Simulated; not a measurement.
## Run report: ZrS, geometry relaxation

- system: ZrS (Fm-3m, 2 atoms in the cell)
- method: DFT r2SCAN, scalar-relativistic, plane waves, PAW, no spin polarisation

The structure derives from an entry of the Crystallography Open Database. It belongs to a series of runs on one base structure; here: relaxed kmesh: [14, 14, 14] Gamma-centred.

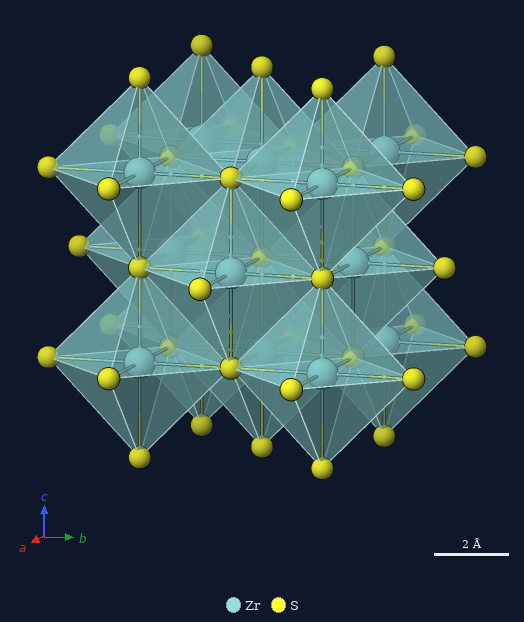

**Figure 1.** The input geometry (polyhedral view of the cell 4 times as large as that of the calculation, set on its symmetry axes, seen slightly off an axis; polyhedra are completed across the faces of the cell). An atom can appear more than once, as a periodic image.

Key numbers

- outcome: converged
- space group (tolerance 0.01 Å): Fm-3m (225)
- electrons treated: 18
- free energy: −5103.9755 eV
- Fermi energy: 15.062 eV
- gap on the k-point mesh: none (metallic)
- pressure: −0.04 GPa
- final volume: 35.66 Å³
- largest force (length of the vector) at the end: under 0.001 eV/Å
- final cell: a = 3.695 Å, b = 3.695 Å, c = 3.695 Å, α = 60.00°, β = 60.00°, γ = 60.00°
- hardware: 1 thread of Arm Neoverse V1, 24 GiB of memory available, shared host
- wall time: 37 s
- peak memory: 0.49 GiB

Input
```yaml
crystal:
  lattice:
    - [0.0, 2.625, 2.625]
    - [2.625, 0.0, 2.625]
    - [2.625, 2.625, 0.0]
  atoms:
    - { symbol: Zr, position: [0.0, 0.0, 0.0] }
    - { symbol: S, position: [0.5, 0.5, 0.5] }
basis:
  ecutwfc: 500
kpoints:
  mp_grid: { grid: [14, 14, 14] }
hamiltonian:
  xc: r2scan
scf:
  occupations: { method: gaussian, width: 0.1 }
output:
  forces: true
  stress: true
  eigenvalues: true
relax:
  adjacent_minimum: "off"
  f_tol: 0.01
  max_steps: 60
  cell: { stress_tol: 0.05 }
```

Launch command:
```bash
dft run input.yaml --threads 1 --pin off --max-ram 2560MiB --backend cpu --events-out ev --progress --plain --runs-dir out
```

Output
```
Engine: dft, aarch64-unknown-linux-gnu
Pseudopotentials: kind: paw
Pseudopotential: Zr, paw, valence charge 12, recommended cutoff 500 eV (meta_gga), Zr.paw
Pseudopotential: S, paw, valence charge 6, recommended cutoff 500 eV (meta_gga), S.paw
Functional definition: r2SCAN
  parameter k0 = 0.174
  parameter k1 = 0.065
  parameter a1 = 4.9479
  exchange = r2scan_x(k0 = k0, k1 = k1, a1 = a1)
  correlation = r2scan_c
Crystal: 2 atoms, lattice volume = 36.176 Å³
Basis set: ecut = 500 eV, 941 PW (Γ), exchange–correlation on 120×120×120 points (64 copies of the dense FFT grid, shifted against one another)
Bands: 13, of which v1, the nominal top of the filled ones, is band 9 counted from 1 (8 counted from 0)
Symmetry: 48 space group operations
Space group: Fm-3m (ITA 225), of the structure as read, at distance tolerance 3.3e-5 Å
k-points: 104 of 2744
Non-local potential: Zr, projectors of the file, l = 0: 3, l = 1: 2, l = 2: 2, l = 3: 2
Non-local potential: S, projectors of the file, l = 0: 2, l = 1: 2, l = 2: 2
PAW form: soft (Blöchl's): semilocal exchange-correlation on the pseudo side does not see the compensation charge
PAW frozen core: Zr, regenerated for the run's functional (the file was generated under x = pbe(κ = 0.804, μ = 0.2195149727645171), c = pbe(β = 0.06672455060314922))
PAW frozen core: S, regenerated for the run's functional (the file was generated under x = pbe(κ = 0.804, μ = 0.2195149727645171), c = pbe(β = 0.06672455060314922))
PAW one-centre angular grid: Zr, 590 points (default); XC on 160 Gauss nodes
PAW one-centre angular grid: S, 302 points (default); XC on 160 Gauss nodes
Initial density: superposition of atomic densities (neutral atoms: chi_scale 0, normalization atom), corrected by the library's trained network
Initial wavefunctions: pseudopotential atomic-orbital guess
Functional: x = r2scan, c = r2scan; τ floored in thin density (d = 2e-4 eV/Å³)
SCF iter   1: F=—  HF=-5103.906742 eV  |F-HF|=—  |Δ(HF+E_count)|=         —  Δρ=7.27e-3  dr2=1.84e-2  dr2_τ=1.63e-2  ethr=1.77e-3  ⟨swp⟩=5.1  Hψ=17926  notcnv=0  defer=3
automatic band count: the SCF goes on with 17 bands, as 13 were too few: the levels above may hold too much charge
preconditioner: auto → Kerker (q_TF=auto, 2.429 Å⁻¹)  [metal: Δε(μ)=0.003 eV  Ē_g=12.195 eV  σ=0.100 eV  W_gap=0.02  n_scr=14 (ndim 8)  ℏωp=19.5 eV  f_vac=0.000  D(μ)=1.49/eV (n_scr^D=14)]
SCF iter   2: F=—  HF=-5103.972555 eV  |F-HF|=—  |Δ(HF+E_count)|=   6.58e-2  Δρ=4.85e-3  dr2=8.41e-3  dr2_τ=1.67e-4  ethr=1.02e-4  ⟨swp⟩=2.0  Hψ=3692  notcnv=0  defer=264
SCF iter   3: F=—  HF=-5103.972269 eV  |F-HF|=—  |Δ(HF+E_count)|=   2.87e-4  Δρ=1.24e-3  dr2=7.18e-4  dr2_τ=1.47e-4  ethr=4.67e-5  ⟨swp⟩=2.4  Hψ=2705  notcnv=0  defer=264
SCF iter   4: F=—  HF=-5103.972198 eV  |F-HF|=—  |Δ(HF+E_count)|=   7.08e-5  Δρ=3.60e-4  dr2=2.63e-5  dr2_τ=1.95e-6  ethr=3.99e-6  ⟨swp⟩=2.2  Hψ=2016  notcnv=0  defer=264
SCF iter   5: F=—  HF=-5103.972220 eV  |F-HF|=—  |Δ(HF+E_count)|=   2.16e-5  Δρ=8.66e-5  dr2=2.53e-6  dr2_τ=1.39e-7  ethr=1.46e-7  ⟨swp⟩=2.1  Hψ=2273  notcnv=0  defer=264
SCF iter   6: F=—  HF=-5103.972222 eV  |F-HF|=—  |Δ(HF+E_count)|=   2.86e-6  Δρ=1.89e-5  dr2=1.66e-7  dr2_τ=2.25e-9  ethr=1.41e-8  ⟨swp⟩=2.0  Hψ=1997  notcnv=0  defer=264
SCF iter   7: F=-5103.972223 eV  HF=-5103.972223 eV  |F-HF|=3.00e-9  |Δ(HF+E_count)|=   2.24e-7  Δρ=6.06e-6  dr2=1.61e-8  dr2_τ=6.29e-10  ethr=5.56e-10  ⟨swp⟩=8.1  Hψ=8686  notcnv=0
SCF 1 converged in 7 iterations: F = -5103.972223 eV  dr2 = 1.61e-8
  greatest PAW one-centre occupation: 0.989 electrons in one spin orbital (limit 2), on the Zr atom at site 0 (counted from 0), in its partial waves of l = 0
relax step   1: F+E_penalty+E_count = -5103.97222263 eV  Δ(F+E_penalty+E_count) = +0.000e0 eV  max|allowed force component| = 3.386e-30 eV/Å  Δτ_max = 0.0000 Å  P = -1.981 GPa  Ω = 36.176 Å³  (7 SCF iters, dr2 threshold 1.00e-7 eV, accepted)
Crystal: 2 atoms, lattice volume = 35.307 Å³
Basis set: ecut = 500 eV, 893 PW (Γ), exchange–correlation on 120×120×120 points (64 copies of the dense FFT grid, shifted against one another)
Bands: 17, of which v1, the nominal top of the filled ones, is band 9 counted from 1 (8 counted from 0)
Initial density: handed on by an earlier stage of this run
Initial wavefunctions: those handed on with the density
iter 1 solved again at ethr=7.34e-7 eV; its pass at ethr=3.10e-3 eV (dr2=1.32e-4 eV) is discarded
SCF iter   1: F=—  HF=-5103.961366 eV  |F-HF|=—  |Δ(HF+E_count)|=         —  Δρ=7.40e-4  dr2=1.45e-4  dr2_τ=5.97e-3  ethr=7.34e-7  ⟨swp⟩=1.6  Hψ=10647  notcnv=0
preconditioner: auto → Kerker (q_TF=auto, 2.439 Å⁻¹)  [metal: Δε(μ)=0.005 eV  Ē_g=12.299 eV  σ=0.100 eV  W_gap=0.03  n_scr=14 (ndim 8)  ℏωp=19.8 eV  f_vac=0.000  D(μ)=1.48/eV (n_scr^D=14)]
SCF iter   2: F=—  HF=-5103.974345 eV  |F-HF|=—  |Δ(HF+E_count)|=   1.30e-2  Δρ=4.64e-4  dr2=8.96e-5  dr2_τ=8.96e-6  ethr=7.34e-7  ⟨swp⟩=2.0  Hψ=2747  notcnv=0
SCF iter   3: F=—  HF=-5103.974342 eV  |F-HF|=—  |Δ(HF+E_count)|=   2.92e-6  Δρ=3.28e-4  dr2=4.48e-5  dr2_τ=7.50e-7  ethr=4.98e-7  ⟨swp⟩=1.0  Hψ=1768  notcnv=0
SCF iter   4: F=—  HF=-5103.974346 eV  |F-HF|=—  |Δ(HF+E_count)|=   4.59e-6  Δρ=2.06e-4  dr2=1.53e-5  dr2_τ=4.06e-7  ethr=2.49e-7  ⟨swp⟩=1.0  Hψ=1768  notcnv=0
SCF iter   5: F=—  HF=-5103.974354 eV  |F-HF|=—  |Δ(HF+E_count)|=   7.79e-6  Δρ=1.24e-4  dr2=6.00e-6  dr2_τ=2.38e-7  ethr=8.51e-8  ⟨swp⟩=2.0  Hψ=2323  notcnv=0
SCF iter   6: F=—  HF=-5103.974355 eV  |F-HF|=—  |Δ(HF+E_count)|=   6.30e-7  Δρ=1.00e-4  dr2=4.43e-6  dr2_τ=1.36e-7  ethr=3.34e-8  ⟨swp⟩=1.1  Hψ=1774  notcnv=0
SCF iter   7: F=—  HF=-5103.974355 eV  |F-HF|=—  |Δ(HF+E_count)|=   2.51e-7  Δρ=4.06e-5  dr2=7.33e-7  dr2_τ=2.21e-8  ethr=2.46e-8  ⟨swp⟩=2.0  Hψ=2288  notcnv=0
SCF iter   8: F=-5103.974355 eV  HF=-5103.974355 eV  |F-HF|=1.09e-9  |Δ(HF+E_count)|=   2.11e-8  Δρ=2.10e-6  dr2=2.17e-9  dr2_τ=2.02e-10  ethr=1.11e-9  ⟨swp⟩=3.0  Hψ=5935  notcnv=0
SCF 2 converged in 8 iterations: F = -5103.974355 eV  dr2 = 2.17e-9
relax step   2: F+E_penalty+E_count = -5103.97435457 eV  Δ(F+E_penalty+E_count) = -2.132e-3 eV  max|allowed force component| = 2.892e-30 eV/Å  Δτ_max = 0.0000 Å  P = +1.389 GPa  Ω = 35.307 Å³  energy of the carried Pulay correction = +3.240e-4 eV  (8 SCF iters, dr2 threshold 2.00e-7 eV, accepted)
Crystal: 2 atoms, lattice volume = 35.660 Å³
iter 1 solved again at ethr=1.82e-7 eV; its pass at ethr=3.10e-3 eV (dr2=3.28e-5 eV) is discarded
SCF iter   1: F=—  HF=-5103.973599 eV  |F-HF|=—  |Δ(HF+E_count)|=         —  Δρ=3.13e-4  dr2=2.65e-5  dr2_τ=1.02e-3  ethr=1.82e-7  ⟨swp⟩=2.0  Hψ=10413  notcnv=0
preconditioner: auto → Kerker (q_TF=auto, 2.434 Å⁻¹)  [metal: Δε(μ)=0.014 eV  Ē_g=12.220 eV  σ=0.100 eV  W_gap=0.08  n_scr=14 (ndim 8)  ℏωp=19.7 eV  f_vac=0.000  D(μ)=1.51/eV (n_scr^D=14)]
SCF iter   2: F=—  HF=-5103.975699 eV  |F-HF|=—  |Δ(HF+E_count)|=   2.10e-3  Δρ=1.91e-4  dr2=1.59e-5  dr2_τ=1.58e-6  ethr=1.47e-7  ⟨swp⟩=2.0  Hψ=2746  notcnv=0
SCF iter   3: F=—  HF=-5103.975698 eV  |F-HF|=—  |Δ(HF+E_count)|=   1.25e-6  Δρ=1.35e-4  dr2=7.86e-6  dr2_τ=1.23e-7  ethr=8.86e-8  ⟨swp⟩=1.0  Hψ=1768  notcnv=0
SCF iter   4: F=—  HF=-5103.975699 eV  |F-HF|=—  |Δ(HF+E_count)|=   4.21e-7  Δρ=8.55e-5  dr2=2.71e-6  dr2_τ=6.72e-8  ethr=4.37e-8  ⟨swp⟩=1.0  Hψ=1768  notcnv=0
SCF iter   5: F=—  HF=-5103.975700 eV  |F-HF|=—  |Δ(HF+E_count)|=   1.27e-6  Δρ=5.38e-5  dr2=1.13e-6  dr2_τ=4.80e-8  ethr=1.50e-8  ⟨swp⟩=2.0  Hψ=2328  notcnv=0
SCF iter   6: F=—  HF=-5103.975700 eV  |F-HF|=—  |Δ(HF+E_count)|=   1.34e-7  Δρ=4.28e-5  dr2=8.27e-7  dr2_τ=2.64e-8  ethr=6.25e-9  ⟨swp⟩=1.0  Hψ=1769  notcnv=0
SCF iter   7: F=-5103.975700 eV  HF=-5103.975700 eV  |F-HF|=5.77e-8  |Δ(HF+E_count)|=   7.50e-8  Δρ=1.78e-5  dr2=1.44e-7  dr2_τ=4.56e-9  ethr=1.11e-9  ⟨swp⟩=2.5  Hψ=5570  notcnv=0
SCF 3 converged in 7 iterations: F = -5103.975700 eV  dr2 = 1.44e-7
relax step   3: F+E_penalty+E_count = -5103.97569984 eV  Δ(F+E_penalty+E_count) = -1.345e-3 eV  max|allowed force component| = 2.202e-30 eV/Å  Δτ_max = 0.0000 Å  P = -0.034 GPa  Ω = 35.660 Å³  energy of the carried Pulay correction = +1.914e-4 eV  (7 SCF iters, dr2 threshold 2.00e-7 eV, accepted)
Basis set: ecut = 500 eV, 893 PW (Γ), exchange–correlation on 108×108×108 points (64 copies of the dense FFT grid, shifted against one another)
Initial wavefunctions: pseudopotential atomic-orbital guess (no wavefunctions were taken with the density)
iter 1 solved again at ethr=6.12e-7 eV; its pass at ethr=3.10e-3 eV (dr2=1.10e-4 eV) is discarded
SCF iter   1: F=—  HF=-5103.975517 eV  |F-HF|=—  |Δ(HF+E_count)|=         —  Δρ=3.47e-5  dr2=1.69e-7  dr2_τ=4.24e-7  ethr=6.12e-7  ⟨swp⟩=3.0  Hψ=13663  notcnv=0
eigensolver tolerance schedule: the retry pair's looser diagonalisation over-reported the residual by 651.12 of it (diagonalisation noise at 0.15 of the residual, at the tolerance the schedule requests for it); recorded, not acted on — ethr = c·dr2/N_el stays at c = 1.0e-1
preconditioner: auto → Kerker (q_TF=auto, 2.434 Å⁻¹)  [metal: Δε(μ)=0.013 eV  Ē_g=12.223 eV  σ=0.100 eV  W_gap=0.08  n_scr=14 (ndim 8)  ℏωp=19.7 eV  f_vac=0.000  D(μ)=1.51/eV (n_scr^D=14)]
SCF iter   2: F=—  HF=-5103.975517 eV  |F-HF|=—  |Δ(HF+E_count)|=   1.45e-8  Δρ=1.88e-5  dr2=5.34e-8  dr2_τ=2.23e-8  ethr=9.39e-10  ⟨swp⟩=2.4  Hψ=2455  notcnv=0
SCF iter   3: F=—  HF=-5103.975517 eV  |F-HF|=—  |Δ(HF+E_count)|=   3.20e-8  Δρ=1.80e-6  dr2=6.81e-10  dr2_τ=9.51e-11  ethr=2.97e-10  ⟨swp⟩=3.0  Hψ=2808  notcnv=0
SCF iter   4: F=—  HF=-5103.975517 eV  |F-HF|=—  |Δ(HF+E_count)|=  8.06e-10  Δρ=4.20e-7  dr2=4.26e-11  dr2_τ=2.65e-11  ethr=3.78e-12  ⟨swp⟩=2.0  Hψ=2648  notcnv=0
SCF iter   5: F=-5103.975517 eV  HF=-5103.975517 eV  |F-HF|=7.28e-12  |Δ(HF+E_count)|=  2.36e-11  Δρ=2.02e-7  dr2=6.79e-12  dr2_τ=1.50e-12  ethr=1.00e-12  ⟨swp⟩=5.5  Hψ=6273  notcnv=0
SCF 4 converged in 5 iterations: F = -5103.975517 eV  dr2 = 6.79e-12
relax step   4: F+E_penalty+E_count = -5103.97551714 eV  Δ(F+E_penalty+E_count) = +1.827e-4 eV  max|allowed force component| = 1.397e-30 eV/Å  Δτ_max = 0.0000 Å  P = -0.036 GPa  Ω = 35.660 Å³  stress off target by 3.58e-2 GPa  SCF on the basis re-selected at this cell (its energy is not comparable with the rows above)  (5 SCF iters)
```

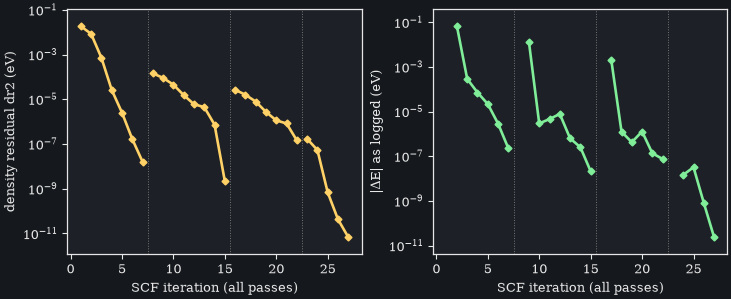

**Figure 2.** Convergence of the self-consistent field: density residual dr2 and size of the energy change against the SCF iteration. The dotted lines part the SCF passes of the relaxation: geometry steps, rejected trials and re-solves on a re-selected basis. The passes take 7, 8, 7 and 5 iterations.

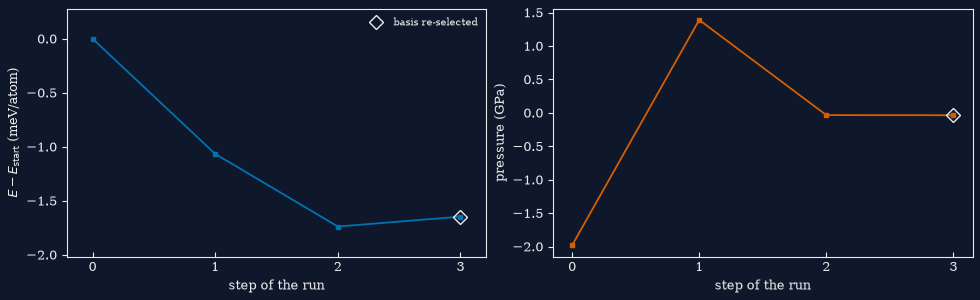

**Figure 3.** Progress of the relaxation, step by step (the first geometry is step 0 here and step 1 in the log). No atom moves by more than 0.005 Å relative to the cell. The energy falls by 1.7 meV per atom in 2 geometry steps. All forces vanish by symmetry, so only the cell relaxes. Pressure: −1.98 GPa at the start and −0.04 GPa at the end. A last SCF at the same geometry on a re-selected plane-wave basis shifts the energy by +0.1 meV per atom.

```
basis re-selected at this cell: Δ(F+E_penalty+E_count) = +1.827e-4 eV, ΔP = -0.002 GPa vs the last step (what re-selecting the basis moved, of the pressure what is left beyond the Pulay correction that the steps carried, after the strain that the cell walked since its last selection, with what the two solves' SCF thresholds leave and, on support functions, any second-order correction that the steps lacked; it is no measure of the basis error at this ecutwfc). The dense FFT grid was sized anew with the basis: this SCF ran on 27×27×27 points, the steps before it on 30×30×30, so part of this shift can come from that change (see relax.cell in the input reference). This SCF's stress stands 3.58e-2 GPa from its target on what of the cell is left free (relax.cell.stress_tol is 5.00e-2 GPa) and its largest allowed force component is 1.40e-30 eV/Å (relax.f_tol is 1.00e-2 eV/Å): within both
SCF converged after 5 iterations
Free energy (F): -5103.975517 eV
Harris-Foulkes:  -5103.975517 eV  (|F-HF|=7.28e-12)
Internal energy: -5103.967973 eV  (E = F + TS)
E sigma→0 (E₀):  -5103.971745 eV
Entropy (-TS):   -0.007545 eV (-3.772 meV/atom)
Fermi energy:    15.061917 eV
--- Per-component energies (eV) ---
  E_band       = -80.296690
  E_kinetic    = 444.534682
  E_local      = -689.174165  (includes V_loc(G=0)·N_el)
  E_nonlocal   = 107.330913
  E_hartree    = 217.444506
  E_xc         = -249.766905
  E_vxc        = -308.444205  (∫ρ·V_xc dr)
  E_paw        = -3580.619747  (= ΣΔE_a)
  E_vpaw       = -86.113390  (= ΣTr[D̂ρ^β])
  E_aug_tail   = 0.000009  (compensation charges beyond the density's cutoff)
  E_vtau       = 16.680439  (kinetic-family band-sum trace: ∫τ·v_τ [+ j·A + Jᵃ·Aᵃ] dr)
  E_ewald      = -1353.442755
  E_core_change = -0.274508  (= ΣΔE_core)
  E_smearing   = -0.007545  (= −TS)
  E_closure    = 0.000000  (closes the sum)
  Σ components = -5103.975517   (vs F -5103.975517, Δ=0.00e0)
--- Forces (eV/Å), atoms counted from 1 ---
  atom   1  Zr     0.00000000     0.00000000     0.00000000
  atom   2  S      0.00000000     0.00000000    -0.00000000
  max |Σ_I F_I| component: 3.52e-30 eV/Å
--- Stress (GPa, compression-positive) ---
       -0.035849       0.000000      -0.000000
        0.000000      -0.035849       0.000000
       -0.000000       0.000000      -0.035849
  P = ⅓ Tr σ = -0.0358 GPa (-0.358 kbar)
--- Band table (eV; the first three rows and the last of 104) ---
  k-point 0: bands = ["-36.7966", "-14.0736", "-14.0736", "-14.0736", "-1.8093", "11.0728", "11.0728", "11.0728", "13.5949", "13.5949", "13.5949", "14.3422", "14.3422", "17.5141", "22.7568", "27.4942", "27.4942"]
  k-point 1: bands = ["-36.7952", "-14.0935", "-14.0753", "-14.0753", "-1.7405", "10.6843", "10.8152", "10.8152", "13.7184", "13.7184", "13.7548", "14.6881", "14.6881", "17.8071", "22.9730", "27.1049", "27.2579"]
  k-point 2: bands = ["-36.7911", "-14.1484", "-14.0797", "-14.0797", "-1.5434", "9.8258", "10.2732", "10.2732", "14.0226", "14.0226", "14.0478", "15.5524", "15.5524", "18.5599", "23.4611", "26.3711", "26.5396"]
  k-point 103: bands = ["-36.7578", "-14.2978", "-14.2588", "-14.2088", "-0.6276", "8.4847", "8.5194", "8.7888", "14.4002", "15.6822", "16.9301", "17.5018", "17.6459", "22.4244", "23.2792", "23.9127", "24.8827"]
--- Relaxed structure (3 steps of the walk, 3 accepted, 1 SCFs on fresh bases) ---
  F+E_penalty+E_count = -5103.97551714 eV   max|allowed force component| = 1.397e-30 eV/Å   (the final SCF, on the basis selected at the relaxed cell)
  cell:  # Å, volume = 35.6600 Å³
    - [3.0572232197373547e-34, 2.6124644612664016, 2.6124644612664016]
    - [2.6124644612664016, 2.2929174148030163e-34, 2.6124644612664016]
    - [2.6124644612664016, 2.6124644612664016, -6.623983642764267e-34]
  atoms:
    - { symbol: Zr, position: [-3.821289572164436e-37, -1.910644786101749e-36, 1.10817397593677e-35] }
    - { symbol: S, position: [0.5, 0.5, 0.5] }
```

Trajectory as extended XYZ (Å, eV, eV/Å), 4 frames, from step=1 to step=4
```
2
Lattice="0.0000 2.6250 2.6250 2.6250 0.0000 2.6250 2.6250 2.6250 0.0000" Properties=species:S:1:pos:R:3:forces:R:3 step=1 energy=-5103.97222 pressure_GPa=-1.98
Zr    0.0000    0.0000    0.0000    0.0000   0.0000   0.0000
S     2.6250    2.6250    2.6250    0.0000   0.0000   0.0000
2
Lattice="0.0000 2.6038 2.6038 2.6038 0.0000 2.6038 2.6038 2.6038 0.0000" Properties=species:S:1:pos:R:3:forces:R:3 step=2 energy=-5103.97436 pressure_GPa=1.39
Zr    0.0000    0.0000    0.0000    0.0000   0.0000   0.0000
S     2.6038    2.6038    2.6038    0.0000   0.0000   0.0000
2
Lattice="0.0000 2.6125 2.6125 2.6125 0.0000 2.6125 2.6125 2.6125 0.0000" Properties=species:S:1:pos:R:3:forces:R:3 step=3 energy=-5103.97570 pressure_GPa=-0.03
Zr    0.0000    0.0000    0.0000    0.0000   0.0000   0.0000
S     2.6125    2.6125    2.6125    0.0000   0.0000   0.0000
2
Lattice="0.0000 2.6125 2.6125 2.6125 0.0000 2.6125 2.6125 2.6125 0.0000" Properties=species:S:1:pos:R:3:forces:R:3 step=4 energy=-5103.97552 pressure_GPa=-0.04
Zr    0.0000    0.0000    0.0000    0.0000   0.0000   0.0000
S     2.6125    2.6125    2.6125    0.0000   0.0000   0.0000
```

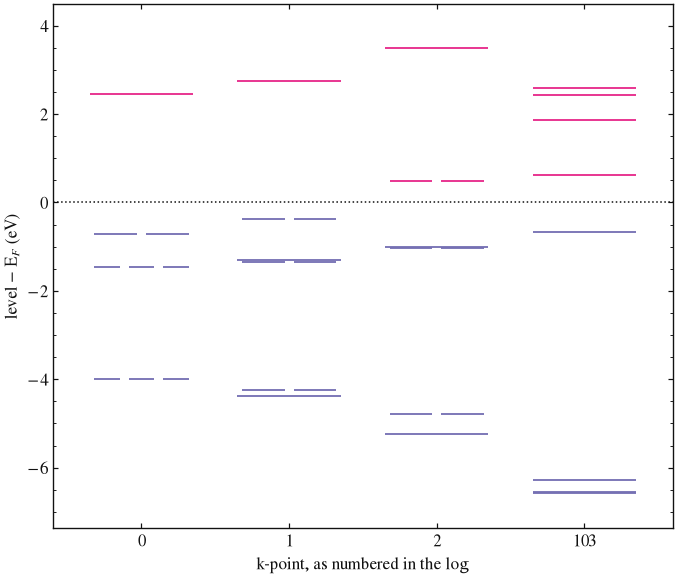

**Figure 4.** Kohn–Sham levels near the Fermi level (dotted) at the few k-points that the log prints; levels within 0.02 eV of each other stand side by side. The system is metallic on the full mesh.
